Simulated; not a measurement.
## Geometry relaxation of LaGe$_{12}$Pt$_{4}$ (part 2 of 2)

Continued. System: LaGe$_{12}$Pt$_{4}$ (Im-3, 17 atoms in the cell). Method: DFT PBEsol, scalar-relativistic, plane waves, PAW, no spin polarisation; cutoff 420 eV, 6×6×6 k-mesh, Gaussian smearing of 0.1 eV. The structure derives from a Materials Project entry.

Geometry of the input (Å; fractional positions):
```
-4.3292  4.3292  4.3292
4.3292  -4.3292  4.3292
4.3292  4.3292  -4.3292
La 0.0000  0.0000  0.0000
Ge 0.3554  0.2045  0.8491
Ge 0.6446  0.7955  0.1509
Ge 0.6446  0.4937  0.8491
Ge 0.3554  0.5063  0.1509
Ge 0.2045  0.8491  0.3554
Ge 0.7955  0.1509  0.6446
Ge 0.4937  0.8491  0.6446
Ge 0.5063  0.1509  0.3554
Ge 0.8491  0.3554  0.2045
Ge 0.1509  0.6446  0.7955
Ge 0.8491  0.6446  0.4937
Ge 0.1509  0.3554  0.5063
Pt -0.0000  -0.0000  0.5000
Pt 0.5000  0.0000  0.0000
Pt 0.0000  0.5000  -0.0000
Pt 0.5000  0.5000  0.5000
```

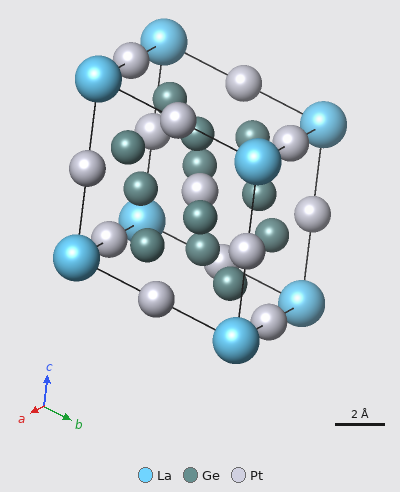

Figure 1. The geometry at step 3 of the log (spheres-only view of the cell of the calculation, seen slightly off an axis).

### Output, continued
```
  k-point 0: bands = ["-85.8091", "-85.8091", "-85.8091", "-85.8091", "-40.0436", "-40.0436", "-40.0436", "-40.0430", "-40.0430", "-40.0430", "-40.0425", "-40.0425", "-39.9438", "-39.9438", "-39.9438", "-39.9431", "-19.7433", "-11.3796", "-11.3796", "-11.3710", "-11.3118", "-11.3118", "-11.3118", "-11.3090", "-11.3090", "-11.3090", "-11.3071", "-11.3071", "-11.2940", "-11.2833", "-11.2833", "-11.2739", "-11.2703", "-11.2703", "-11.2703", "-11.2671", "-11.2671", "-11.2671", "-11.2528", "-11.2528", "-11.2528", "-11.2452", "-11.2452", "-11.2452", "-11.2364", "-11.2364", "-11.2364", "-11.2201", "-11.2201", "-11.2201", "-11.2106", "-11.2106", "-11.2106", "-11.2055", "-11.2036", "-11.2036", "-11.1876", "-11.1876", "-11.1876", "-11.1853", "-11.1853", "-11.1853", "-11.1768", "-11.1768", "-11.1768", "-11.1684", "-11.1684", "-11.1684", "-11.1650", "-11.1616", "-11.1616", "-11.1397", "-11.1397", "-11.1397", "-11.1099", "-11.1099", "-11.1099", "-3.5159", "-3.5159", "-3.5159", "0.6999", "2.8764", "2.8764", "4.3491", "4.3491", "4.3491", "4.7350", "4.7350", "4.7350", "5.0916", "5.0916", "5.0916", "7.3563", "7.3563", "7.5733", "7.8932", "7.8932", "7.8932", "8.2276", "8.2276", "8.2276", "9.2951", "9.2951", "9.2951", "9.3943", "9.5721", "9.5721", "9.5825", "9.5825", "9.5825", "9.8026", "9.8026", "9.8026", "10.4608", "10.4608", "10.4608", "11.9109", "11.9109", "12.1046", "12.1046", "12.1046", "12.2737", "12.9719", "12.9719", "12.9719", "13.4761", "13.4761", "14.1921", "14.1921", "14.3356", "14.7491", "14.7491", "14.7491", "14.9219", "14.9219", "14.9219", "15.0246", "15.0246", "15.0246", "15.4303", "15.4303", "15.4303", "15.7114", "16.6093", "16.6093", "16.6093", "17.7955", "17.7955", "18.0124", "18.0124", "18.0124"]
  k-point 1: bands = ["-85.8091", "-85.8091", "-85.8091", "-85.8091", "-40.0435", "-40.0435", "-40.0435", "-40.0431", "-40.0431", "-40.0430", "-40.0426", "-40.0425", "-39.9438", "-39.9438", "-39.9437", "-39.9432", "-19.7433", "-11.3797", "-11.3789", "-11.3714", "-11.3128", "-11.3124", "-11.3122", "-11.3104", "-11.3097", "-11.3093", "-11.3069", "-11.3062", "-11.2949", "-11.2825", "-11.2823", "-11.2755", "-11.2725", "-11.2714", "-11.2699", "-11.2656", "-11.2649", "-11.2649", "-11.2517", "-11.2512", "-11.2509", "-11.2453", "-11.2446", "-11.2442", "-11.2370", "-11.2367", "-11.2365", "-11.2209", "-11.2208", "-11.2201", "-11.2111", "-11.2099", "-11.2097", "-11.2075", "-11.2060", "-11.2048", "-11.1902", "-11.1892", "-11.1862", "-11.1856", "-11.1835", "-11.1828", "-11.1763", "-11.1757", "-11.1756", "-11.1690", "-11.1689", "-11.1686", "-11.1648", "-11.1623", "-11.1618", "-11.1403", "-11.1401", "-11.1398", "-11.1098", "-11.1096", "-11.1095", "-3.5197", "-3.5174", "-3.5162", "0.8154", "2.7469", "2.8777", "3.9950", "4.0063", "4.3598", "4.4620", "4.7219", "4.9900", "5.1638", "5.4497", "5.4802", "7.4624", "7.4827", "7.7906", "7.9403", "7.9634", "8.0198", "8.2304", "8.2391", "8.2864", "8.8994", "9.2347", "9.2530", "9.2997", "9.3118", "9.4746", "9.5165", "9.5807", "9.6179", "9.7360", "9.7687", "9.7858", "10.6354", "10.6839", "10.9575", "11.6612", "11.8484", "11.9068", "11.9698", "12.2206", "12.4448", "12.4756", "12.7515", "12.8732", "12.9125", "13.2528", "13.7688", "14.3732", "14.4159", "14.8874", "14.8879", "14.8945", "14.9791", "15.0041", "15.0191", "15.0604", "15.2485", "15.3024", "15.4988", "15.6097", "15.7795", "16.1323", "16.2292", "16.3173", "16.7008", "17.3276", "17.5941", "17.6740", "17.9449", "18.0715"]
  k-point 2: bands = ["-85.8091", "-85.8091", "-85.8091", "-85.8091", "-40.0435", "-40.0435", "-40.0433", "-40.0431", "-40.0431", "-40.0429", "-40.0428", "-40.0426", "-39.9438", "-39.9438", "-39.9436", "-39.9433", "-19.7432", "-11.3799", "-11.3774", "-11.3725", "-11.3147", "-11.3136", "-11.3127", "-11.3123", "-11.3112", "-11.3096", "-11.3068", "-11.3045", "-11.2973", "-11.2812", "-11.2802", "-11.2774", "-11.2754", "-11.2724", "-11.2704", "-11.2622", "-11.2618", "-11.2613", "-11.2494", "-11.2480", "-11.2473", "-11.2453", "-11.2437", "-11.2422", "-11.2382", "-11.2372", "-11.2370", "-11.2224", "-11.2220", "-11.2201", "-11.2137", "-11.2110", "-11.2092", "-11.2083", "-11.2077", "-11.2064", "-11.1936", "-11.1915", "-11.1880", "-11.1824", "-11.1816", "-11.1801", "-11.1750", "-11.1740", "-11.1735", "-11.1699", "-11.1698", "-11.1690", "-11.1643", "-11.1637", "-11.1623", "-11.1414", "-11.1407", "-11.1401", "-11.1097", "-11.1092", "-11.1089", "-3.5273", "-3.5205", "-3.5169", "1.1462", "2.2927", "2.8818", "3.6939", "3.7717", "4.2078", "4.3534", "4.6607", "4.8406", "5.6541", "5.8790", "5.9426", "7.5665", "7.7225", "7.9661", "8.0241", "8.0876", "8.1965", "8.3334", "8.4924", "8.5286", "8.6718", "8.8799", "9.0593", "9.2098", "9.2133", "9.3386", "9.4477", "9.6201", "9.6414", "9.6704", "9.7571", "9.8828", "10.8404", "10.8862", "11.0773", "11.1051", "11.2196", "11.3902", "11.8157", "11.8388", "12.0738", "12.6248", "12.7928", "12.9019", "12.9477", "13.1379", "13.4190", "14.4965", "14.6413", "14.8574", "14.9450", "14.9651", "14.9782", "15.0055", "15.0650", "15.0873", "15.2660", "15.3067", "15.7459", "15.8664", "15.9831", "16.2194", "16.6104", "16.7580", "17.1073", "17.1220", "17.2368", "17.4007", "17.4640", "17.7603"]
  k-point 17: bands = ["-85.8091", "-85.8091", "-85.8091", "-85.8091", "-40.0437", "-40.0437", "-40.0432", "-40.0432", "-40.0432", "-40.0426", "-40.0426", "-40.0426", "-39.9441", "-39.9434", "-39.9434", "-39.9434", "-19.7431", "-11.3841", "-11.3719", "-11.3719", "-11.3174", "-11.3174", "-11.3174", "-11.3113", "-11.3113", "-11.3113", "-11.3058", "-11.2994", "-11.2994", "-11.2804", "-11.2804", "-11.2804", "-11.2748", "-11.2710", "-11.2710", "-11.2566", "-11.2566", "-11.2566", "-11.2486", "-11.2486", "-11.2486", "-11.2447", "-11.2447", "-11.2447", "-11.2377", "-11.2377", "-11.2377", "-11.2213", "-11.2213", "-11.2213", "-11.2155", "-11.2155", "-11.2109", "-11.2072", "-11.2072", "-11.2072", "-11.1904", "-11.1904", "-11.1904", "-11.1797", "-11.1797", "-11.1797", "-11.1729", "-11.1729", "-11.1729", "-11.1711", "-11.1672", "-11.1672", "-11.1672", "-11.1632", "-11.1632", "-11.1435", "-11.1435", "-11.1435", "-11.1091", "-11.1091", "-11.1091", "-3.5286", "-3.5286", "-3.5286", "2.1232", "2.1232", "2.8646", "2.8646", "2.8646", "3.3166", "4.7535", "4.7535", "4.7535", "6.6995", "6.6995", "6.6995", "7.6890", "7.6890", "7.6890", "8.0552", "8.1270", "8.1270", "8.1270", "8.4729", "8.4729", "8.9549", "9.3077", "9.3077", "9.3077", "9.5792", "9.5792", "9.5792", "9.8232", "9.8490", "9.8490", "10.3865", "10.3865", "10.8488", "10.8488", "10.8488", "11.1115", "11.1115", "11.4202", "11.4202", "11.4202", "11.4468", "11.5356", "11.5356", "11.5356", "12.1085", "12.1085", "12.1085", "14.4844", "14.4844", "14.4844", "14.8963", "14.8963", "14.8963", "15.0566", "15.0916", "15.0916", "15.0916", "15.6451", "15.6451", "15.6451", "16.4583", "16.4583", "16.4583", "17.3167", "17.3167", "17.5641", "17.5641", "17.5641", "18.2176", "19.4471"]
--- Relaxed structure (4 steps of the walk, 4 accepted, 1 SCFs on fresh bases) ---
  F+E_penalty+E_count = -106746.28862254 eV   max|allowed force component| = 1.719e-3 eV/Å   (the final SCF, on the basis selected at the relaxed cell)
  cell:  # Å, volume = 320.0165 Å³
    - [-4.308943290425935, 4.308943290425935, 4.308943290425935]
    - [4.308943290425935, -4.308943290425935, 4.308943290425935]
    - [4.308943290425935, 4.308943290425935, -4.308943290425935]
  atoms:
    - { symbol: La, position: [-8.470652408109855e-21, 7.365784702704313e-21, -3.682892351351146e-22] }
    - { symbol: Ge, position: [0.3545056130458509, 0.20370490194746455, 0.8491992889016136] }
    - { symbol: Ge, position: [0.6454943869541491, 0.7962950980525354, 0.15080071109838641] }
    - { symbol: Ge, position: [0.645494386954149, 0.4946936758557626, 0.8491992889016136] }
    - { symbol: Ge, position: [0.3545056130458509, 0.5053063241442374, 0.15080071109838641] }
    - { symbol: Ge, position: [0.20370490194746452, 0.8491992889016136, 0.3545056130458508] }
    - { symbol: Ge, position: [0.7962950980525354, 0.15080071109838636, 0.6454943869541491] }
    - { symbol: Ge, position: [0.4946936758557627, 0.8491992889016136, 0.645494386954149] }
    - { symbol: Ge, position: [0.5053063241442374, 0.1508007110983864, 0.3545056130458509] }
    - { symbol: Ge, position: [0.8491992889016136, 0.3545056130458509, 0.2037049019474645] }
    - { symbol: Ge, position: [0.15080071109838647, 0.6454943869541491, 0.7962950980525355] }
    - { symbol: Ge, position: [0.8491992889016137, 0.6454943869541492, 0.4946936758557626] }
    - { symbol: Ge, position: [0.15080071109838641, 0.3545056130458509, 0.5053063241442374] }
    - { symbol: Pt, position: [0.0, 0.0, 0.49999999999999994] }
    - { symbol: Pt, position: [0.49999999999999994, 0.0, 0.0] }
    - { symbol: Pt, position: [0.0, 0.49999999999999994, 0.0] }
    - { symbol: Pt, position: [0.49999999999999994, 0.49999999999999994, 0.49999999999999994] }
```

### Trajectory as extended XYZ (Å, eV, eV/Å), 5 frames, from step=1 to step=5
```
17
Lattice="-4.3292 4.3292 4.3292 4.3292 -4.3292 4.3292 4.3292 4.3292 -4.3292" Properties=species:S:1:pos:R:3:forces:R:3 step=1 energy=-106746.25887 pressure_GPa=-1.69
La    0.0000    0.0000    0.0000    0.0000   0.0000   0.0000
Ge    3.0227    4.3292   -1.2521   -0.0289   0.0000  -0.1174
Ge    1.3065    0.0000    5.5813    0.0289   0.0000   0.1174
Ge    3.0227    4.3292    1.2521   -0.0289   0.0000   0.1174
Ge    1.3065    0.0000    3.0772    0.0289   0.0000  -0.1174
Ge    4.3292   -1.2521    3.0227    0.0000  -0.1174  -0.0289
Ge    0.0000    5.5813    1.3065    0.0000   0.1174   0.0289
Ge    4.3292    1.2521    3.0227    0.0000   0.1174  -0.0289
Ge    0.0000    3.0772    1.3065    0.0000  -0.1174   0.0289
Ge   -1.2521    3.0227    4.3292   -0.1174  -0.0289   0.0000
Ge    5.5813    1.3065    0.0000    0.1174   0.0289   0.0000
Ge    1.2521    3.0227    4.3292    0.1174  -0.0289   0.0000
Ge    3.0772    1.3065    0.0000   -0.1174   0.0289   0.0000
Pt    2.1646    2.1646   -2.1646    0.0000   0.0000   0.0000
Pt   -2.1646    2.1646    2.1646    0.0000   0.0000   0.0000
Pt    2.1646   -2.1646    2.1646    0.0000   0.0000   0.0000
Pt    2.1646    2.1646    2.1646    0.0000   0.0000   0.0000
17
Lattice="-4.2985 4.2985 4.2985 4.2985 -4.2985 4.2985 4.2985 4.2985 -4.2985" Properties=species:S:1:pos:R:3:forces:R:3 step=2 energy=-106746.28281 pressure_GPa=0.93
La    0.0000    0.0000    0.0000    0.0000   0.0000   0.0000
Ge    2.9999    4.2985   -1.2522    0.0361   0.0000   0.0311
Ge    1.2986    0.0000    5.5507   -0.0361   0.0000  -0.0311
Ge    2.9999    4.2985    1.2522    0.0361   0.0000  -0.0311
Ge    1.2986    0.0000    3.0463   -0.0361   0.0000   0.0311
Ge    4.2985   -1.2522    2.9999    0.0000   0.0311   0.0361
Ge    0.0000    5.5507    1.2986    0.0000  -0.0311  -0.0361
Ge    4.2985    1.2522    2.9999    0.0000  -0.0311   0.0361
Ge    0.0000    3.0463    1.2986    0.0000   0.0311  -0.0361
Ge   -1.2522    2.9999    4.2985    0.0311   0.0361   0.0000
Ge    5.5507    1.2986    0.0000   -0.0311  -0.0361   0.0000
Ge    1.2522    2.9999    4.2985   -0.0311   0.0361   0.0000
Ge    3.0463    1.2986    0.0000    0.0311  -0.0361   0.0000
Pt    2.1493    2.1493   -2.1493    0.0000   0.0000   0.0000
Pt   -2.1493    2.1493    2.1493    0.0000   0.0000   0.0000
Pt    2.1493   -2.1493    2.1493    0.0000   0.0000   0.0000
Pt    2.1493    2.1493    2.1493    0.0000   0.0000   0.0000
17
Lattice="-4.3092 4.3092 4.3092 4.3092 -4.3092 4.3092 4.3092 4.3092 -4.3092" Properties=species:S:1:pos:R:3:forces:R:3 step=3 energy=-106746.28964 pressure_GPa=-0.02
La    0.0000    0.0000    0.0000    0.0000   0.0000   0.0000
Ge    3.0091    4.3092   -1.2535    0.0040   0.0000  -0.0061
Ge    1.3000    0.0000    5.5627   -0.0040   0.0000   0.0061
Ge    3.0091    4.3092    1.2535    0.0040   0.0000   0.0061
Ge    1.3000    0.0000    3.0556   -0.0040   0.0000  -0.0061
Ge    4.3092   -1.2535    3.0091    0.0000  -0.0061   0.0040
Ge    0.0000    5.5627    1.3000    0.0000   0.0061  -0.0040
Ge    4.3092    1.2535    3.0091    0.0000   0.0061   0.0040
Ge    0.0000    3.0556    1.3000    0.0000  -0.0061  -0.0040
Ge   -1.2535    3.0091    4.3092   -0.0061   0.0040   0.0000
Ge    5.5627    1.3000    0.0000    0.0061  -0.0040   0.0000
Ge    1.2535    3.0091    4.3092    0.0061   0.0040   0.0000
Ge    3.0556    1.3000    0.0000   -0.0061  -0.0040   0.0000
Pt    2.1546    2.1546   -2.1546    0.0000   0.0000   0.0000
Pt   -2.1546    2.1546    2.1546    0.0000   0.0000   0.0000
Pt    2.1546   -2.1546    2.1546    0.0000   0.0000   0.0000
Pt    2.1546    2.1546    2.1546    0.0000   0.0000   0.0000
17
Lattice="-4.3089 4.3089 4.3089 4.3089 -4.3089 4.3089 4.3089 4.3089 -4.3089" Properties=species:S:1:pos:R:3:forces:R:3 step=4 energy=-106746.28969 pressure_GPa=-0.00
La    0.0000    0.0000    0.0000    0.0000   0.0000   0.0000
Ge    3.0094    4.3089   -1.2539    0.0017   0.0000  -0.0017
Ge    1.2996    0.0000    5.5628   -0.0017   0.0000   0.0017
Ge    3.0094    4.3089    1.2539    0.0017   0.0000   0.0017
Ge    1.2996    0.0000    3.0551   -0.0017   0.0000  -0.0017
Ge    4.3089   -1.2539    3.0094    0.0000  -0.0017   0.0017
Ge    0.0000    5.5628    1.2996    0.0000   0.0017  -0.0017
Ge    4.3089    1.2539    3.0094    0.0000   0.0017   0.0017
Ge    0.0000    3.0551    1.2996    0.0000  -0.0017  -0.0017
Ge   -1.2539    3.0094    4.3089   -0.0017   0.0017   0.0000
Ge    5.5628    1.2996    0.0000    0.0017  -0.0017   0.0000
Ge    1.2539    3.0094    4.3089    0.0017   0.0017   0.0000
Ge    3.0551    1.2996    0.0000   -0.0017  -0.0017   0.0000
Pt    2.1545    2.1545   -2.1545    0.0000   0.0000   0.0000
Pt   -2.1545    2.1545    2.1545    0.0000   0.0000   0.0000
Pt    2.1545   -2.1545    2.1545    0.0000   0.0000   0.0000
Pt    2.1545    2.1545    2.1545    0.0000   0.0000   0.0000
17
Lattice="-4.3089 4.3089 4.3089 4.3089 -4.3089 4.3089 4.3089 4.3089 -4.3089" Properties=species:S:1:pos:R:3:forces:R:3 step=5 energy=-106746.28862 pressure_GPa=0.00
La    0.0000    0.0000    0.0000    0.0000   0.0000   0.0000
Ge    3.0094    4.3089   -1.2539    0.0017   0.0000  -0.0017
Ge    1.2996    0.0000    5.5628   -0.0017   0.0000   0.0017
Ge    3.0094    4.3089    1.2539    0.0017   0.0000   0.0017
Ge    1.2996    0.0000    3.0551   -0.0017   0.0000  -0.0017
Ge    4.3089   -1.2539    3.0094    0.0000  -0.0017   0.0017
Ge    0.0000    5.5628    1.2996    0.0000   0.0017  -0.0017
Ge    4.3089    1.2539    3.0094    0.0000   0.0017   0.0017
Ge    0.0000    3.0551    1.2996    0.0000  -0.0017  -0.0017
Ge   -1.2539    3.0094    4.3089   -0.0017   0.0017   0.0000
Ge    5.5628    1.2996    0.0000    0.0017  -0.0017   0.0000
Ge    1.2539    3.0094    4.3089    0.0017   0.0017   0.0000
Ge    3.0551    1.2996    0.0000   -0.0017  -0.0017   0.0000
Pt    2.1545    2.1545   -2.1545    0.0000   0.0000   0.0000
Pt   -2.1545    2.1545    2.1545    0.0000   0.0000   0.0000
Pt    2.1545   -2.1545    2.1545    0.0000   0.0000   0.0000
Pt    2.1545    2.1545    2.1545    0.0000   0.0000   0.0000
```

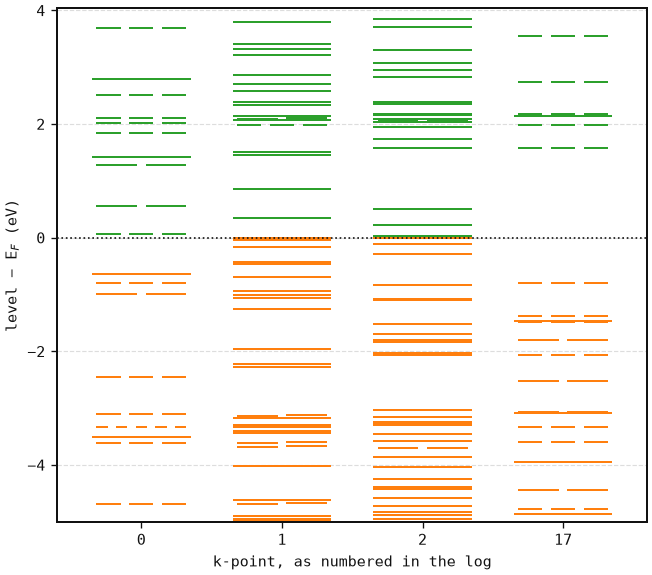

Figure 2. Kohn–Sham levels near the Fermi level (dotted) at the few k-points that the log prints; levels within 0.02 eV of each other stand side by side. The system is metallic on the full mesh.

Run time: a run of the PBEsol cell relaxation behind this (17 atoms in its input) needed 57 s of wall time on 4 threads of Intel Xeon Platinum 8488C (Sapphire Rapids), with a peak memory of 1.8 GiB. Command: `dft run input.yaml --threads 4 --pin off --max-ram 10240MiB --backend cpu --events-out ev --progress --plain --runs-dir out`. The host was shared, and the program was a development build.
